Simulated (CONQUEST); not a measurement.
**Energy of CdSe along an even scaling of the cell**

System: CdSe (4 atoms in the cell).
Method: Kohn-Sham DFT of a periodic cell, PBE, PseudoDojo NC PBE, no spin polarisation (CONQUEST 1.3).

The 7 runs differ only in the geometry, by an even scaling of the cell at fixed fractional positions. The structure derives from a Materials Project entry.

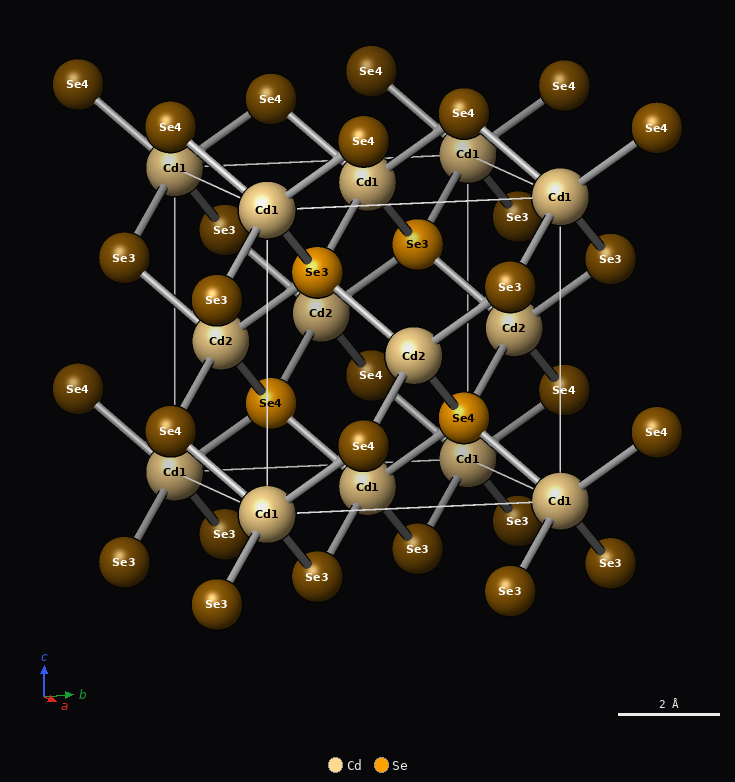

Figure 1. The structure of run 4 (ball-and-stick view of the cell 2 times as large as that of the calculation, set on its symmetry axes, seen slightly off an axis; neighbours outside the cell are drawn fainter; atoms are numbered from 1 in the order of the input).

### Input of run 4
```
IO.Title CdSe
IO.Coordinates coords.dat
IO.FractionalAtomicCoords T
IO.Iprint 2
IO.Iprint_init 1
General.NumberOfSpecies 2
General.PseudopotentialType hamann
AtomMove.TypeOfRun static
AtomMove.FullStress T
Grid.PointsAlongX 48
Grid.PointsAlongY 48
Grid.PointsAlongZ 60
DM.SolutionMethod diagon
Diag.MPMesh T
Diag.GammaCentred T
Diag.MPMeshX 6
Diag.MPMeshY 6
Diag.MPMeshZ 5
Diag.kT 0.00183747
minE.SCTolerance 1e-6
SC.MaxIters 100
IO.AtomChargeOutput T
%block ChemicalSpeciesLabel
1 112.410 Cd
2 78.960 Se
%endblock
```

Command:
```bash
Conquest
```

Lattice vectors (Å) and fractional positions of run 4:
```
   4.342019    0.000000    0.000000
   0.000000    4.342019    0.000000
   0.000000    0.000000    6.140542
Cd  0.000000  0.000000  0.000000
Cd  0.500000  0.500000  0.500000
Se  0.000000  0.500000  0.750000
Se  0.500000  0.000000  0.250000
```

Run 5 has the same physical settings and fractional positions; its lattice vectors (Å) are:
```
   4.370775    0.000000    0.000000
   0.000000    4.370775    0.000000
   0.000000    0.000000    6.181209
```

### Results, with one run withheld

```csv
run,volume per atom (Å³),"free energy per atom, from the lowest run given (meV)",pressure (GPa),gap on the mesh (eV)
1,27.206,58.42,6.38,0.59
2,27.784,37.98,4.98,0.52
3,28.363,22.37,3.67,0.46
4,28.942,11.17,2.54,0.40
5,29.521,?,?,?
6,30.100,0.46,0.53,0.28
7,30.679,0.00,−0.24,0.22
```

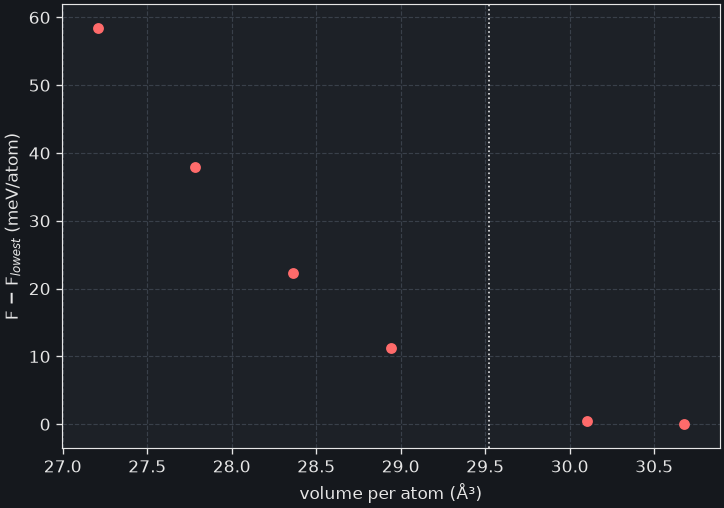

Figure 2. Free energy per atom of the runs given; the dotted line marks run 5.

What should run 5 give?

A cubic polynomial in V^(−2/3) (the Birch–Murnaghan form), fitted to the 6 runs given, misses them by at most 0.04 meV per atom. With x = V^(−2/3) − 0.10643 Å⁻², it reads F = 13.549 + 7065.2 x + 9.1888e+05 x² + 2.6407e+06 x³ (meV per atom). At run 5 it gives 4.03 meV per atom, and the run itself gives 4.06. The slope of the fit gives a pressure −dF/dV of 1.48 GPa there, and the run prints 1.46 GPa. The fit has its minimum at 30.464 Å³ per atom, where V d²F/dV² gives 43.6 GPa: the bulk modulus at this level, since symmetry fixes the shape and the positions. The gap on the mesh goes, without turning, from 0.59 eV in run 1 to 0.22 eV in run 7; run 5 has 0.34 eV. These are gaps of this functional on this mesh, which can miss the band edges; they aren't the measured gap.

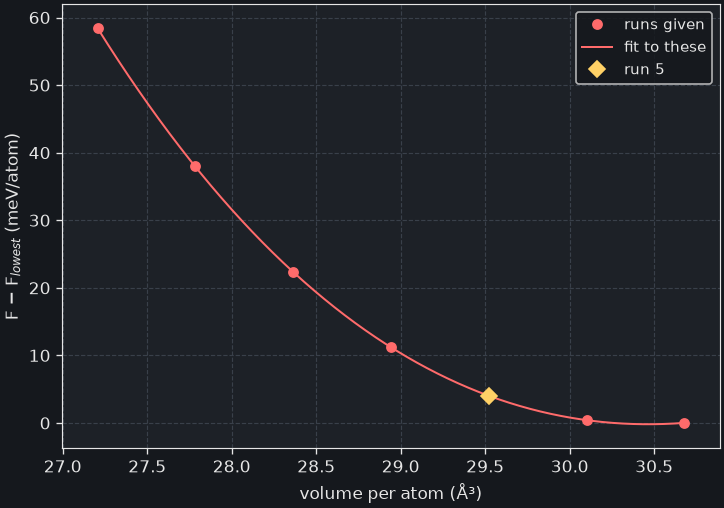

Figure 3. The fit and the withheld run.

### Some lines of the output (run 5)
```
[...]
          DFT Total Energy                 :      -593.091906967873115 Ha
          Free Energy (E-TS)               :      -593.092410292399109 Ha
          DFT Total Energy                 :      -593.092121015935163 Ha
          Free Energy (E-TS)               :      -593.092149614958430 Ha
          DFT Total Energy                 :      -593.092134067097277 Ha
          Free Energy (E-TS)               :      -593.092149690066663 Ha
          DFT Total Energy                 :      -593.092134204816375 Ha
          Free Energy (E-TS)               :      -593.092149454055516 Ha
          DFT Total Energy                 :      -593.092134073300144 Ha
          Free Energy (E-TS)               :      -593.092149760340021 Ha
          DFT Total Energy                 :      -593.092134461537739 Ha
      | Free Energy as E-TS      =      -593.092149760340021 Ha
      |* DFT total energy        =      -593.092134461537739 Ha
    force: Average pressure:      1.45643522 GPa
```

Notes: Points of doubt noted for this run: small atomic basis. With a small basis of atomic orbitals these values can differ much from converged plane-wave results.

Cost: 7 timed runs behind this (PBE equation of state) took 23 to 28 s of wall time each (median 24 s), on one thread of Intel Xeon Platinum 8488C (Sapphire Rapids). The hosts were shared with other jobs, which can slow a run.
